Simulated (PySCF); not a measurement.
Pd: density-of-states run

- system: Pd (1 atom in the cell)
- method: Kohn-Sham DFT of a periodic cell in Gaussian orbitals, PBE, DZVP-MOLOPT-SR/GTH-PBE, no spin polarisation (PySCF 2.14.0)

The structure derives from an entry of the Crystallography Open Database.

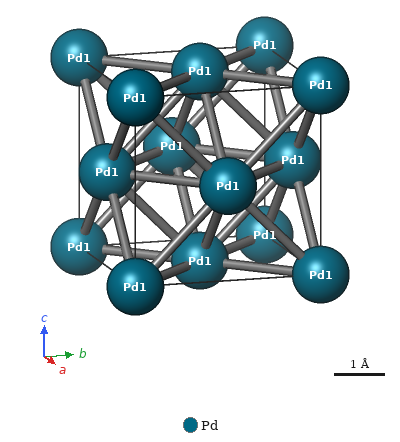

Fig. 1: The structure (ball-and-stick view of the cell 4 times as large as that of the calculation, set on its symmetry axes, seen slightly off an axis; atoms are numbered from 1 in the order of the input). An atom can appear more than once, as a periodic image. Near neighbours in the periodic cell (some may lie outside the picture): Pd has 12 Pd at 2.75 Å.

## Input file
```python
import json
import numpy as np
from pyscf.pbc import gto, scf, dft, df

cell = gto.Cell()
cell.basis = 'DZVP-MOLOPT-SR-GTH-q18'
cell.pseudo = 'GTH-PBE-q18'
cell.fromfile('Pd.cif')
cell.ke_cutoff = 102  # hartree
cell.exp_to_discard = 0.02
cell.precision = 1e-08
cell.space_group_symmetry = True
cell.symmorphic = False
cell.max_memory = 5040  # MB
cell.verbose = 4
cell.build()

res = {}
kpts = cell.make_kpts([4, 4, 4], space_group_symmetry=True, time_reversal_symmetry=True)
cell.space_group_symmetry = False  # the mesh holds the operations; no search on the supercells of the integral code
mf = dft.KRKS(cell, kpts, xc='pbe')
mf = mf.multigrid_numint()
mf = mf.smearing(sigma=0.00183747, method='fermi')  # hartree
mf.conv_tol = 1e-07
mf.max_cycle = 60

mf.kernel()
res.update(converged=bool(mf.converged), e_tot=mf.e_tot, nelec=cell.nelectron, nao=cell.nao, mesh=list(map(int, cell.mesh)), a=cell.lattice_vectors().tolist(), coords=cell.atom_coords().tolist(),
           mo_energy=[np.real(x).tolist() for x in mf.mo_energy], mo_occ=[np.real(x).tolist() for x in mf.mo_occ])
res.update(e_free=mf.e_free, e_zero=mf.e_zero)
res.update(kpts=kpts.kpts_scaled_ibz.tolist(), weights=kpts.weights_ibz.tolist())
res['parts'] = {k: float(np.real(v)) for k, v in mf.scf_summary.items() if np.isscalar(v)}
json.dump(res, open('results.json', 'w'))
if not mf.converged:
    raise SystemExit('SCF not converged')

print('levels (eV)')
for i, kp in enumerate(res['kpts'][:40]):
    print('k %7.4f %7.4f %7.4f  ' % tuple(kp), ' '.join('%.3f' % (x * 27.211386) for x in res['mo_energy'][i][:14]))

mf = mf.to_khf()  # unfold to the whole mesh
kpts = mf.kpts
# Mulliken populations
dm, s = np.asarray(mf.make_rdm1()), np.asarray(mf.get_ovlp())
sites = cell.aoslice_by_atom()[:, 2:]
tot = np.einsum('kij,kji->i', dm, s).real / len(kpts)
res['mulliken'] = [cell.atom_charge(i) - tot[a0:a1].sum() for i, (a0, a1) in enumerate(sites)]
print('Mulliken charges', np.round(res['mulliken'], 5))

# density of states, Gaussians of 0.15 eV
e = np.asarray(mf.mo_energy).real.reshape(1, -1) * 27.211386
ef = mf.get_fermi()
ef = np.max(ef) * 27.211386
x = np.arange(-15, 10.01, 0.1) + round(ef, 1)
dos = np.exp(-((x[:, None, None] - e) / 0.15) ** 2 / 2).sum(-1).T / (0.15 * np.sqrt(2 * np.pi) * len(kpts)) * 2
res.update(dos_e=x.tolist(), dos=dos.tolist())
for a, b in zip(x[::5], dos.T[::5]):
    print('%8.2f' % a, ' '.join('%9.4f' % y for y in b))
res['done'] = True
json.dump(res, open('results.json', 'w'))
```

## File Pd.cif
```
data_Pd
_cell_length_a 2.75276670
_cell_length_b 2.75276670
_cell_length_c 2.75276670
_cell_angle_alpha 60.00000000
_cell_angle_beta 60.00000000
_cell_angle_gamma 60.00000000
_space_group_name_H-M_alt 'P1'
_space_group_name_Hall 'P 1'
_space_group_IT_number 1
loop_
_space_group_symop_operation_xyz
'x,y,z'
loop_
_atom_site_label
_atom_site_type_symbol
_atom_site_symmetry_multiplicity
_atom_site_Wyckoff_symbol
_atom_site_fract_x
_atom_site_fract_y
_atom_site_fract_z
_atom_site_occupancy
Pd1 Pd 1 a 0.0000000000 0.0000000000 0.0000000000 1
```

Run on 4 threads of Arm Neoverse V1, 24 GiB of memory available, shared host.

Command:
```bash
OMP_NUM_THREADS=4 python -u run.py > log
```

## Output
```
Discarded 0 diffused primitive functions, 0 contracted functions
time reversal: False
k-points in IBZ                         weights
  0:  0.000000,  0.000000,  0.000000    1/64
  1:  0.500000,  0.500000,  0.000000    3/64
  2:  0.500000,  0.500000,  0.500000    4/64
  3:  0.750000,  0.500000,  0.250000    6/64
  4:  0.750000,  0.750000,  0.000000    6/64
  5:  0.750000,  0.750000,  0.250000    24/64
  6:  0.750000,  0.750000,  0.500000    12/64
  7:  0.750000,  0.750000,  0.750000    8/64

******** <class 'pyscf.pbc.scf.smearing.SmearingKsymAdaptedKRKS'> ********
method = SmearingKsymAdaptedKRKS
initial guess = minao
damping factor = 0
level_shift factor = 0
DIIS = <class 'pyscf.scf.diis.CDIIS'>
diis_start_cycle = 1
diis_space = 8
diis_damp = 0
SCF conv_tol = 1e-07
SCF conv_tol_grad = None
SCF max_cycles = 60
direct_scf = True
direct_scf_tol = 1e-13

******** PBC SCF flags ********
N kpts (BZ) = 64
N kpts (IBZ) = 8
Exchange divergence treatment (exxdiv) = ewald
    madelung (= occupied orbital energy shift) = 0.15580558207625256
    Total energy shift due to Ewald probe charge = -1/2 * Nelec*madelung = -1.40225023869
DF object = <pyscf.pbc.df.fft.FFTDF object>
XC functionals = pbe
small_rho_cutoff = 0
Uniform grid, mesh = [25 25 25]
Set gradient conv threshold to 0.000316228
nelec by numeric integration = 18.000000016540632
init E= -127.362334737703
    sigma = 0.00183747  Optimized mu = 0.850783129315  entropy = 0.509281631205
nelec by numeric integration = 18.000000000000018
    Total E(T) = -127.13568052836  Free energy = -127.136616318078  E0 = -127.136148423219
cycle= 1 E= -127.13568052836  delta_E= 0.227  |g|= 1.23  |ddm|= 6.18
    sigma = 0.00183747  Optimized mu = 0.587372106547  entropy = 0.463333322196
nelec by numeric integration = 18.000000000000018
    Total E(T) = -126.968649211519  Free energy = -126.969500572599  E0 = -126.969074892059
cycle= 2 E= -126.968649211519  delta_E= 0.167  |g|= 1.78  |ddm|= 9.01
    sigma = 0.00183747  Optimized mu = 0.746846988708  entropy = 0.438774347414
nelec by numeric integration = 18.000000000000007
    Total E(T) = -127.259618198327  Free energy = -127.260424433027  E0 = -127.260021315677
cycle= 3 E= -127.259618198327  delta_E= -0.291  |g|= 0.0213  |ddm|= 5.75
    sigma = 0.00183747  Optimized mu = 0.747795944965  entropy = 0.437742697681
nelec by numeric integration = 18.00000000000001
    Total E(T) = -127.259682882015  Free energy = -127.260487221089  E0 = -127.260085051552
cycle= 4 E= -127.259682882015  delta_E= -6.47e-05  |g|= 0.00843  |ddm|= 0.072
    sigma = 0.00183747  Optimized mu = 0.746985288244  entropy = 0.438302666885
nelec by numeric integration = 18.00000000000001
    Total E(T) = -127.259687735017  Free energy = -127.260493103018  E0 = -127.260090419017
cycle= 5 E= -127.259687735017  delta_E= -4.85e-06  |g|= 0.000715  |ddm|= 0.0233
    sigma = 0.00183747  Optimized mu = 0.746914159205  entropy = 0.438398038996
nelec by numeric integration = 18.00000000000001
    Total E(T) = -127.25968760269  Free energy = -127.260493145934  E0 = -127.260090374312
cycle= 6 E= -127.25968760269  delta_E= 1.32e-07  |g|= 7.25e-07  |ddm|= 0.00214
    sigma = 0.00183747  Optimized mu = 0.746914105603  entropy = 0.438396420872
nelec by numeric integration = 18.000000000000007
    Total E(T) = -127.259687605663  Free energy = -127.260493145935  E0 = -127.260090375799
cycle= 7 E= -127.259687605663  delta_E= -2.97e-09  |g|= 1.05e-08  |ddm|= 4.73e-06
    sigma = 0.00183747  Optimized mu = 0.746914103647  entropy = 0.438396448522
nelec by numeric integration = 18.00000000000001
    Total E(T) = -127.259687605612  Free energy = -127.260493145934  E0 = -127.260090375773
Extra cycle  E= -127.259687605612  delta_E= 5.12e-11  |g|= 1.3e-08  |ddm|= 1.05e-07
converged SCF energy = -127.259687605612
levels (eV)
k  0.0000  0.0000  0.0000   -68.481 -29.789 -29.789 -29.789 13.050 17.293 17.293 17.293 18.937 18.937 49.275 49.275 49.275 55.064
k  0.5000  0.5000  0.0000   -68.416 -30.178 -29.943 -29.943 14.737 15.013 20.128 20.459 20.459 23.463 31.153 34.427 34.427 42.981
k  0.5000  0.5000  0.5000   -68.433 -30.201 -29.848 -29.848 14.822 17.254 17.254 20.146 20.146 21.097 27.563 43.896 43.896 50.879
k  0.7500  0.5000  0.2500   -68.417 -30.062 -30.062 -29.947 15.799 16.740 16.740 18.850 20.461 29.190 29.190 31.367 31.994 52.788
k  0.7500  0.7500  0.0000   -68.449 -29.988 -29.867 -29.867 15.181 16.049 18.330 18.588 18.588 19.506 39.593 39.593 41.429 42.507
k  0.7500  0.7500  0.2500   -68.425 -30.131 -29.956 -29.896 15.505 16.286 17.771 18.549 20.236 23.869 29.796 35.669 38.141 46.575
k  0.7500  0.7500  0.5000   -68.433 -30.085 -29.965 -29.849 16.236 16.670 17.071 18.275 18.873 22.491 33.305 33.600 43.595 48.535
k  0.7500  0.7500  0.7500   -68.457 -29.997 -29.819 -29.819 14.667 17.253 17.593 17.593 19.087 19.087 35.671 46.148 46.148 53.195
Mulliken charges [-0.]
    5.20    0.0000
    5.70    0.0000
    6.20    0.0000
    6.70    0.0000
    7.20    0.0000
    7.70    0.0000
    8.20    0.0000
    8.70    0.0000
    9.20    0.0000
    9.70    0.0000
   10.20    0.0000
   10.70    0.0000
   11.20    0.0000
   11.70    0.0000
   12.20    0.0000
   12.70    0.0054
   13.20    0.0505
   13.70    0.0000
   14.20    0.0056
   14.70    1.1614
   15.20    0.8805
   15.70    1.2918
   16.20    2.9826
   16.70    2.0413
   17.20    2.1973
   17.70    2.8357
   18.20    1.4259
   18.70    2.9028
   19.20    1.2240
   19.70    0.2322
   20.20    3.0064
   20.70    0.3041
   21.20    0.2629
   21.70    0.0001
   22.20    0.1525
   22.70    0.3768
   23.20    0.0534
   23.70    1.1282
   24.20    0.1751
   24.70    0.0000
   25.20    0.0000
   25.70    0.0000
   26.20    0.0000
   26.70    0.0000
   27.20    0.0178
   27.70    0.2191
   28.20    0.0000
   28.70    0.0048
   29.20    0.9957
   29.70    1.6249
   30.20    0.0535
```

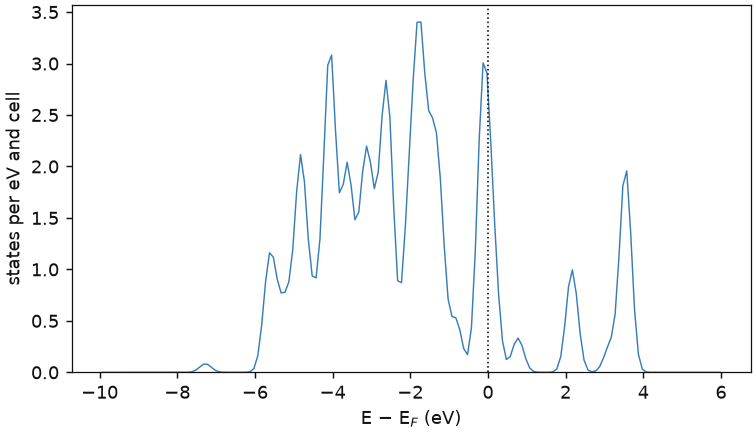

Fig. 2: Density of states from the levels on the mesh of the run, whose fine structure reflects that mesh, with energies from the Fermi level of the run. At the top of the window the curve may fall because the computed bands end.

## Results in brief

| quantity | value |
| --- | --- |
| outcome | converged |
| space group (tolerance 0.01 Å) | Fm-3m (225) |
| electrons treated | 18 |
| free energy | −3462.9344 eV |
| total energy | −3462.9125 eV |
| Fermi energy | 20.325 eV |
| gap on the k-point mesh | none (metallic) |
| wall time | 17 s (CPU time 59 s) |
| peak memory | 0.52 GiB |

## Remarks

Points of doubt noted for this run: coarse mesh. The k-point mesh may be coarse for a cell of this size, so the results may not be converged.
